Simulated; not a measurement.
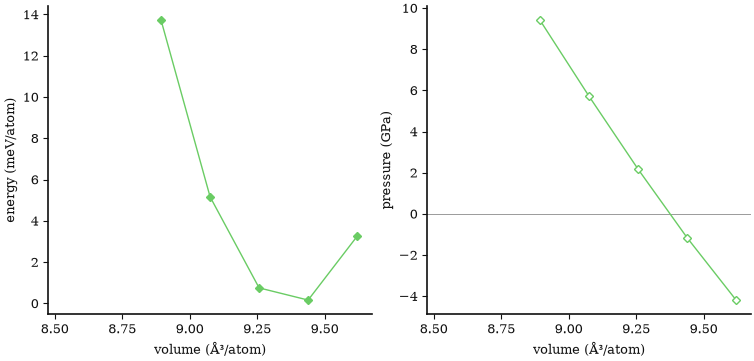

The plot gives the computed energy and pressure against volume for NiO, space group Fm-3m (No. 225).

The given structure:
```xyz
2
Lattice="0.0000 2.0859 2.0859 2.0859 0.0000 2.0859 2.0859 2.0859 0.0000" Properties=species:S:1:pos:R:3 pbc="T T T"
Ni    0.0000    0.0000    0.0000
O     2.0859    2.0859    2.0859
```

Method: plane-wave DFT, collinear spins; energies at scaled volumes of the given cell, shape and fractions fixed, counted from the fit's minimum, third-order Birch-Murnaghan fit. Level: PBE, collinear spin.

```csv
setting,value
k mesh,11×11×11
occupations,Fermi–Dirac
smearing width,0.05 eV
potentials,built-in PAW small core
wave cutoff,420 eV
density cutoff,1680 eV
```

The points at volume 8.5312 Å³/atom and 8.7127 Å³/atom are left out of the plot. What values does the calculation give there?

```json
{"volume (Å³/atom)": "8.5312", "energy (meV/atom)": "44.96", "pressure (GPa)": "18.61"}
{"volume (Å³/atom)": "8.7127", "energy (meV/atom)": "26.67", "pressure (GPa)": "13.64"}
```

Run time: the PBE equation of state behind this (2 atoms in its input) took 22 s (wall time) on 2 threads of Intel Xeon Platinum 8375C (Ice Lake). The host was shared, so the time is rough. The program was a development build.
